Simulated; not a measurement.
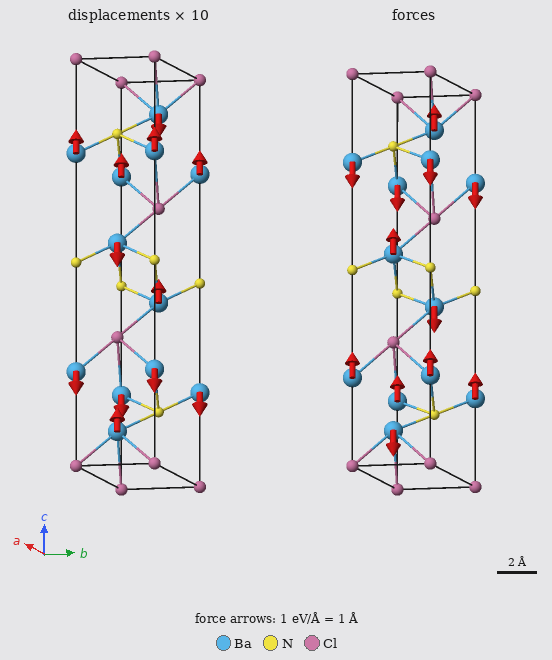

Left: a symmetric starting cell of Ba₂NCl, with red arrows for the displacements applied to it (without the part that the change of the cell carries along). Right: the displaced structure with the computed forces. Besides, the cell is strained by −3.6 % along c and −0.6 % across it (volume −4.9 %). The picture is a ball-and-stick view of the conventional cell (3 times the calculation's cell), seen from a free direction. Lengths and directions refer to the drawn axes.

All numbers below come from an electronic-structure code, DFT PBE, scalar-relativistic, plane waves, PAW. (plane-wave cutoff 420 eV; k-point mesh 9 × 9 × 9; occupations gaussian; smearing width 0.02 eV; no spin polarisation)

Where do the forces point?

The Ba atoms are displaced by 0.14 Å relative to the cell. No relaxation follows. The starting cell wasn't computed here and needn't be at equilibrium, so the pressure needn't be due to the change alone. The pressure is 3.8 GPa (not all of it need come from the change, since the unchanged cell can be under pressure at this level too). The principal stresses (compression positive) are 4.9 GPa along c and 3.2 GPa across it. The largest forces, 1.5 eV/Å, act on 2 Ba atoms of the calculation's cell. The forces point straight back along the displacements (cosine −1.00). Among the bonded contacts that change: Ba–N 2.811 → 2.702 Å, Ba–Cl 3.340 → 3.365 Å. The space group stays R-3m (No. 166).

Timing: the PBE single point behind this (4 atoms in its input) needed 24 s on one thread (processor not recorded). Command: `dft run input.yaml --threads 1 --pin off --max-ram 1331MiB --backend cpu --events-out ev --progress --plain --runs-dir out`. The program was a development build.
